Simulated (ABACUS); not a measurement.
**FeSi2: 7 runs along one coordinate**

System: FeSi2 (P4/mmm, 3 atoms in the cell).
Method: Kohn-Sham DFT of a periodic cell, PBEsol, PseudoDojo NC SR 0.4.1 PBEsol standard, spin-polarised (ABACUS 3.10.1).

The 7 runs differ only in the geometry, by an even scaling of the cell at fixed fractional positions. The structure derives from an entry of the Crystallography Open Database.

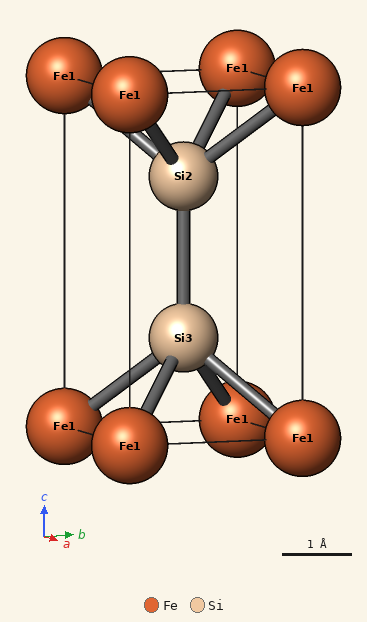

Figure 1. The structure of run 4 (ball-and-stick view of the cell of the calculation, seen slightly off an axis; atoms are numbered from 1 in the order of the input). An atom can appear more than once, as a periodic image.

## Input of run 4
```
INPUT_PARAMETERS
suffix              FeSi2
calculation         scf
basis_type          pw
pseudo_dir          ./
symmetry            1
dft_functional      pbesol
ecutwfc             90
pseudo_rcut         7
nspin               2
nbands              18
ks_solver           dav
smearing_method     fd
smearing_sigma      0.00367493
scf_thr             1e-08
scf_nmax            100
mixing_type         broyden
mixing_beta         0.4
cal_force           1
cal_stress          1
kpar                4
```

## File STRU of run 4
```
ATOMIC_SPECIES
Fe 55.8450 Fe.upf
Si 28.0850 Si.upf

LATTICE_CONSTANT
1.8897261246

LATTICE_VECTORS
2.6840000000 0.0000000000 0.0000000000
0.0000000000 2.6840000000 0.0000000000
0.0000000000 0.0000000000 5.1280000000

ATOMIC_POSITIONS
Direct

Fe
0.0
1
0.0000000000 0.0000000000 0.0000000000 1 1 1 mag 3

Si
0.0
2
0.5000000000 0.5000000000 0.7300000000 1 1 1 mag 0
0.5000000000 0.5000000000 0.2700000000 1 1 1 mag 0
```

## File KPT of run 4
```
K_POINTS
0
Gamma
10 10 5 0 0 0
```

Command:
```bash
OMP_NUM_THREADS=1 mpirun -np 4 abacus > log
```

Run 5 differs from it as follows:
```diff
-2.6840000000 0.0000000000 0.0000000000
-0.0000000000 2.6840000000 0.0000000000
-0.0000000000 0.0000000000 5.1280000000
+2.7017753525 0.0000000000 0.0000000000
+0.0000000000 2.7017753525 0.0000000000
+0.0000000000 0.0000000000 5.1619612546
```

## Results, with one run withheld

| run | volume per atom (Å³) | free energy per atom, from the lowest run given (meV) | pressure (GPa) |
| --- | --- | --- | --- |
| 1 | 11.575 | 22.70 | 12.24 |
| 2 | 11.821 | 7.86 | 7.08 |
| 3 | 12.068 | 0.55 | 2.45 |
| 4 | 12.314 | 0.00 | −1.70 |
| 5 | 12.560 | ? | ? |
| 6 | 12.806 | 16.36 | −8.73 |
| 7 | 13.053 | 31.98 | −11.62 |

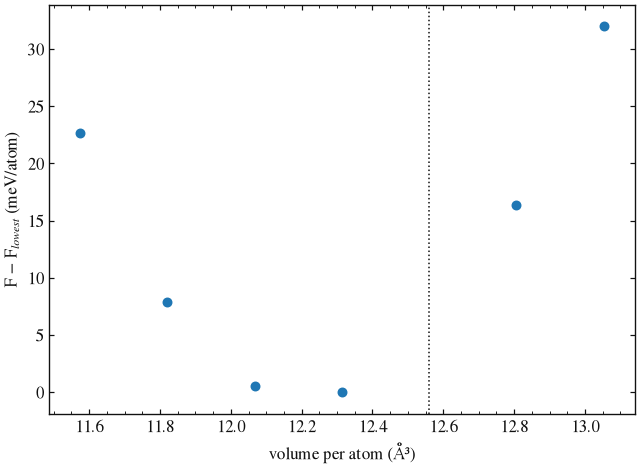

Figure 2. Free energy per atom of the runs given; the dotted line marks run 5.

Fit the runs given and predict run 5.

A cubic polynomial in V^(−2/3) (the Birch–Murnaghan form), fitted to the 6 runs given, misses them by at most 0.03 meV per atom. With x = V^(−2/3) − 0.18813 Å⁻², it reads F = −0.42246 − 453.33 x + 4.8915e+05 x² + 9.9729e+05 x³ (meV per atom). At run 5 it gives 5.51 meV per atom, and the run itself gives 5.49. The slope of the fit gives a pressure −dF/dV of −5.38 GPa there, and the run prints −5.43 GPa. The fit has its minimum at 12.210 Å³ per atom, where V d²F/dV² gives 204 GPa. Cell shape and fractional positions are held, so this is the stiffness under even scaling; the relaxed bulk modulus wasn't computed.

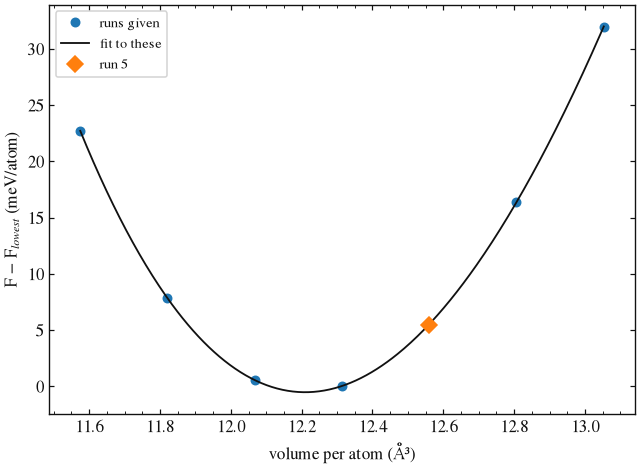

Figure 3. The fit and the withheld run.

## Some lines of the output (run 5)
```
[...]
 E_Fermi        1.0240420139         13.9328063799
 E_Fermi        1.0225872615         13.9130134585
 E_Fermi        1.0231299514         13.9203971341
 E_Fermi        1.0230788147         13.9197013832
 E_Fermi        1.0231059259         13.9200702501
 E_Fermi        1.0231061533         13.9200733444
 E_Fermi        1.0231054669         13.9200640041
 E_Fermi        1.0231208736         13.9202736244
 E_KS(sigma->0) -267.4675126092      -3639.0822013719
 E_Fermi        1.0231451951         13.9206045342
 final etot is -3639.0868401 eV
 EFERMI = 13.920604534 eV
 TOTAL-PRESSURE: -54.281184 KBAR
 !FINAL_ETOT_IS -3639.0868401439288391 eV
```

Run times: 7 timed runs behind this (PBEsol equation of state; inputs of 3 atoms) took 15 to 24 s of wall time each (median 20 s), on 4 MPI ranks of Intel Xeon 6975P-C (Granite Rapids). The hosts were shared with other jobs.
